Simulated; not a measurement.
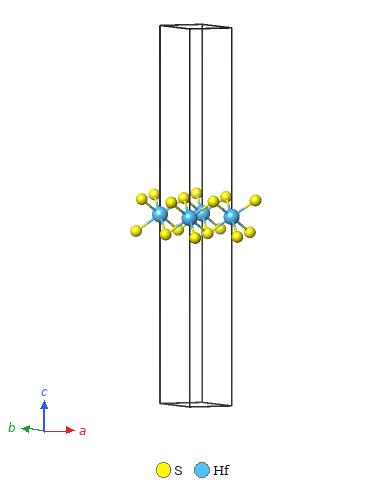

The image is a ball-and-stick drawing of a crystal, viewed from the side at a slight tilt. The simulation cell is drawn as a box. Every bond is drawn to its end, so some atoms lie outside the box.

Input used:
```yaml
crystal:
  lattice:
    - [3.6183309672, 0.0, 0.0]
    - [-1.8091654836, 3.1335665369, 0.0]
    - [0.0, 0.0, 31.8244159702]
  atoms:
    - { symbol: S, position: [0.6666666667, 0.3333333333, 0.4542712592] }
    - { symbol: Hf, position: [0.0, 0.0, 0.5] }
    - { symbol: S, position: [0.3333333333, 0.6666666667, 0.5457287408] }
  periodic: [true, true, false]
basis:
  ecutwfc: 420
kpoints:
  mp_grid: { grid: [9, 9, 1] }
  band_path:
    path:
      - [0, 0, 0]
      - [0.5, 0, 0]
      - [0.3333333333333, 0.3333333333333, 0]
      - [0, 0, 0]
    npoints: 16
hamiltonian:
  xc: pbe
  dispersion: d3bj
scf:
  occupations: { method: gaussian, width: 0.02 }
output:
  forces: true
  stress: true
  eigenvalues: true
  populations: true
  dos: { projected: true, de: 0.02, nscf_kmesh: { grid: [18, 18, 1] } }
  bader: true
  write_density: true
  write_potential: true
  elf: true
  volumetric_format: npy
```
Run as:
```sh
dft run input.yaml --threads 1 --pin off --max-ram 3072MiB --backend cpu --events-out ev --progress --plain --runs-dir out
```

Method used: DFT PBE+D3(BJ), scalar-relativistic, plane waves, PAW. It ran with plane waves up to 420 eV, k-point mesh 9×9×1, Gaussian smearing of 0.02 eV, no spin polarisation.

Give the Bader charge of each element.

Hf +2.14 e; S -1.07 e.

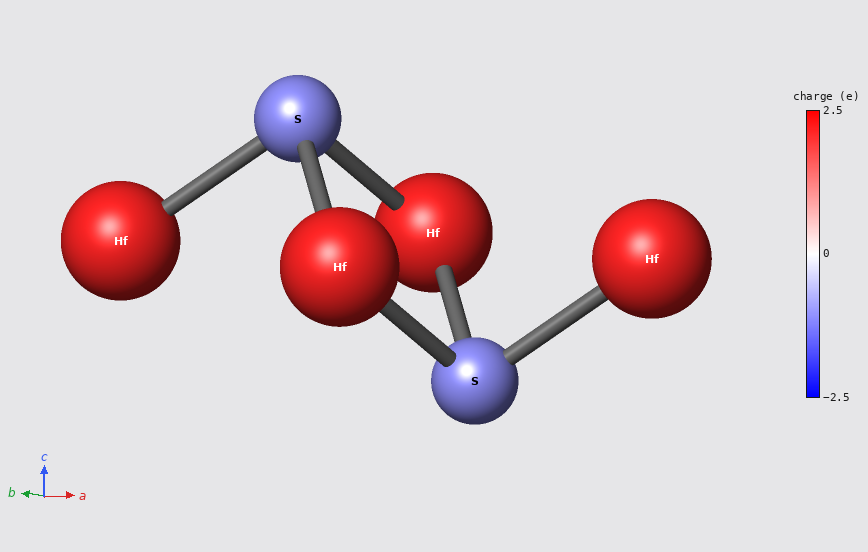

The atoms coloured by those charges.

The structure comes from a structure based on an entry of the Materials Project, from which a slab or single sheet was cut. Earlier steps of the study may have refined or changed the cell and positions. A calculation with the program used it as input.

Time and hardware: the PBE+D3(BJ) single point behind this (3 atoms in its input) needed 43 s on one thread (processor not recorded). The program was a development build.
